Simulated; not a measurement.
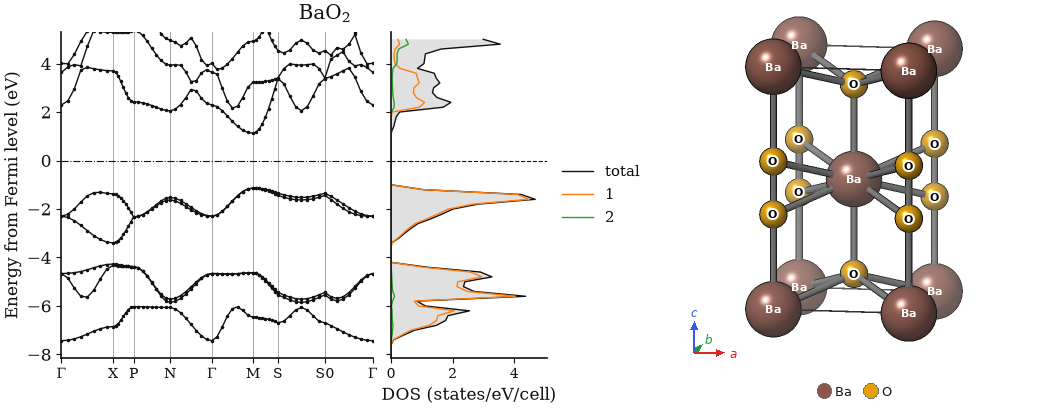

Band structure and density of states, beside the structure. Energies are counted from the Fermi level. The path runs straight from each named point to the next. The partial curves are projected on Löwdin-orthogonalised atomic shells; they sum to less than the total at higher energies, where shells without a projector contribute.

System: BaO$_{2}$, space group I4/mmm (No. 139), 3 atoms in the cell; a = 4.33 Å, b = 4.33 Å, c = 4.33 Å, α = 127.87°, β = 127.87°, γ = 76.84°.

Level of theory: DFT, PBE, PAW with the program's default frozen-core files, scalar-relativistic, no spin polarisation, 10×10×10 k mesh, Fermi-Dirac smearing of 0.01 eV.

Question: The numbered curves are projections. Which is which? The candidates: Ba 6s, O 2p.

Answer: 1 is O 2p; 2 is Ba 6s.

Question: What does the band structure say about the gap?

Answer: The material is gapped. The gap along this path is 2.26 eV and direct: both edges lie at M.

Run time: the run behind this (3 atoms in its input) took 21 s on one thread (processor not recorded). The program was a development build.
